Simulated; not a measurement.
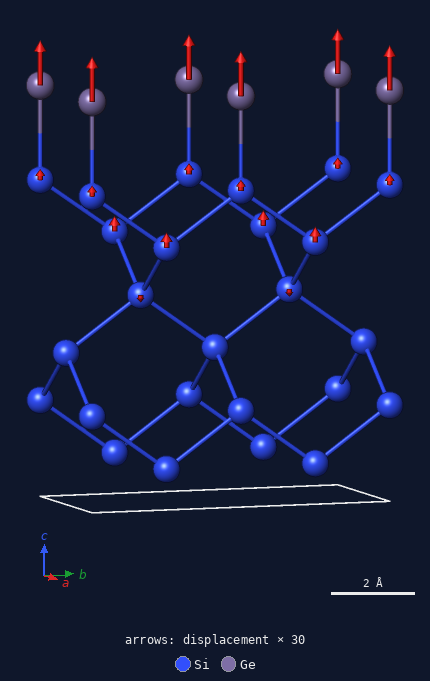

This is a constrained relaxation of a slab of composition Si₆Ge (cut from the Fd-3m phase). The starting structure is drawn; red arrows show the displacements, 30 times their true length.

The picture is a ball-and-stick view of the 1 × 2 repeat of the cell, outlined in the plane, without the vacuum, seen slightly off an axis.

Case: Ge put at a top Si site. The slab is the (1 0 0) face of Si with Ge on it. 3 atoms are held fixed.

The calculation used DFT PBEsol, scalar-relativistic, plane waves, PAW.

Input file:
```yaml
crystal:
  lattice:
    - [3.8417168269, 0.0, 0.0]
    - [0.0, 3.8417168269, 0.0]
    - [0.0, 0.0, 25.7912600493]
  atoms:
    - { symbol: Si, position: [0.0, 0.5, 0.3295690084] }
    - { symbol: Si, position: [0.0, 0.0, 0.3822322752] }
    - { symbol: Si, position: [0.5, 0.0, 0.4348955421] }
    - { symbol: Si, position: [0.5, 0.5, 0.4872505138] }
    - { symbol: Si, position: [0.0, 0.5, 0.5400001627] }
    - { symbol: Si, position: [0.0, 0.0, 0.5916358922] }
    - { symbol: Ge, position: [0.0, 0.0, 0.681588845], spin: 2.0 }
basis:
  ecutwfc: 420
kpoints:
  mp_grid: { grid: [8, 8, 1] }
hamiltonian:
  xc: pbesol
scf:
  occupations: { method: gaussian, width: 0.05 }
output:
  forces: true
  eigenvalues: true
  populations: true
  write_density: true
  write_potential: true
  elf: true
  volumetric_format: npy
magnetization:
  spin_polarized: true
relax:
  adjacent_minimum: "off"
  f_tol: 0.03
  max_steps: 70
  constraints: [{ sites: [0, 1, 2] }]
efield:
  axis: 3
  dipole_correction: true
  ramp_width: 0.04
```

Command:
```bash
dft run input.yaml --threads 1 --pin off --max-ram 2560MiB --backend cpu --events-out ev --progress --plain --runs-dir out
```

### Atoms of which element are displaced furthest, and by how much?

Germanium: up to 0.037 Å, against 0.013 Å for silicon.

### Describe the change and its energy.

The energy falls by 5.3 meV per cell of the calculation in 2 geometry steps. The largest force component left free by the constraints goes from 0.28 to 0.0044 eV/Å. The largest move is that of Ge7, 0.037 Å along the normal (+c). Largest moves by element: Ge 0.037 Å, Si 0.013 Å. The cell doesn't change. Among the contacts that change: Si6–Ge7 2.320 → 2.348 Å, Si4–Si5 2.354 → 2.365 Å. The program noted that the starting moments weren't kept. Cost: 4.7 min on 1 thread of Arm Neoverse V2 (shared host), peak memory 0.78 GiB.

Limits of the set-up: the periodic images lie only 3.8 Å apart, so the values are limited by the cell's size.
